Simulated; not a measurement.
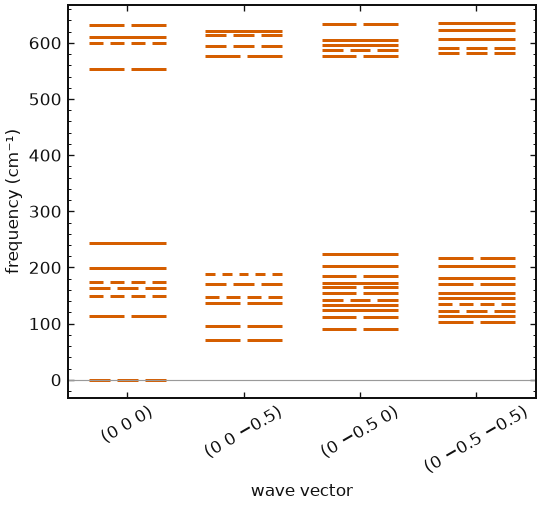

The plot gives the computed phonon frequencies at several wave vectors (in fractions of the reciprocal vectors of the given cell) for Ta₂N, space group P-31m (No. 162). Imaginary frequencies are drawn as negative.

Starting cell:
```
CELL_PARAMETERS angstrom
5.26413 0.00000 0.00000
-2.63207 4.55887 0.00000
0.00000 0.00000 4.91458
ATOMIC_POSITIONS crystal
Ta 0.66703 0.66703 0.75264
Ta 0.00000 0.33297 0.75264
Ta 0.33297 0.00000 0.75264
Ta 0.33297 0.33297 0.24736
Ta 0.00000 0.66703 0.24736
Ta 0.66703 0.00000 0.24736
N 0.66667 0.33333 0.50000
N 0.33333 0.66667 0.50000
N 0.00000 0.00000 0.00000
```

Calculation: harmonic phonon frequencies at the irreducible points of a q mesh with atoms at rest in the given cell, q in fractions of the reciprocal cell vectors, no long-range term at q = 0, imaginary frequencies are negative, the first points where there are many; plane waves with PAW datasets. Level: PBEsol, no spin polarisation.

```json
{"setting": "wave cutoff", "value": "420 eV"}
{"setting": "k mesh", "value": "12×12×8"}
{"setting": "occupations", "value": "Fermi–Dirac"}
{"setting": "smearing width", "value": "0.15 eV"}
{"setting": "pressure", "value": "0 GPa"}
{"setting": "phonon method", "value": "linear response"}
{"setting": "q mesh", "value": "2×2×2"}
```

Question: Is the structure dynamically stable by these modes?

Answer: No frequency is imaginary, so the structure is stable to these displacements at the wave vectors computed.

Question: Where does the highest mode lie?

Answer: The highest mode among the wave vectors computed lies at 638.7 cm⁻¹, at (0 −0.5 0).

Limits of the calculation: image ties in doubt; metal sensitive to the k mesh; no spin polarisation, a magnetic state may lie lower.

A run of the PBEsol phonon calculation behind this took 25 min on 4 threads of Intel Xeon 6975P-C (Granite Rapids), with a peak memory of 7.6 GiB. Command: `dft run input.yaml --threads 4 --pin off --max-ram 12288MiB --backend cpu --events-out ev --progress --plain --runs-dir out`. The host was shared, and the program was a development build.
